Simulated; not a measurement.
Nb3I8

Nb3I8, 66 atoms, a = 7.47 Å, b = 7.47 Å, c = 40.74 Å, α = 90.00°, β = 90.00°, γ = 120.00°.

Space group R-3m.

These are results of DFT LDA, scalar-relativistic, plane waves, PAW, not measurements.

Predict the valence pseudo-density and electron localisation function between the atoms.

Answer. Nb–Nb (2.96 Å): ρ at the midpoint is about 0.33 e/Å³; the ELF is about 0.45 at the midpoint.

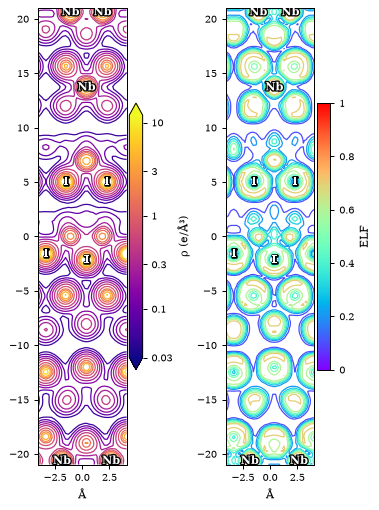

Computed valence pseudo-density and electron localisation function on the (011) plane of the conventional cell, in this order. Atoms just off the plane (Nb, 0.4 Å away and I, 0.4 Å away) can leave unmarked features too.

The LDA cell relaxation behind this (22 atoms in its input) took 5.1 min of wall time on 8 threads of Intel Xeon at 2.7 GHz, with a peak memory of 6.5 GiB. The host was shared, and the program was a development build.
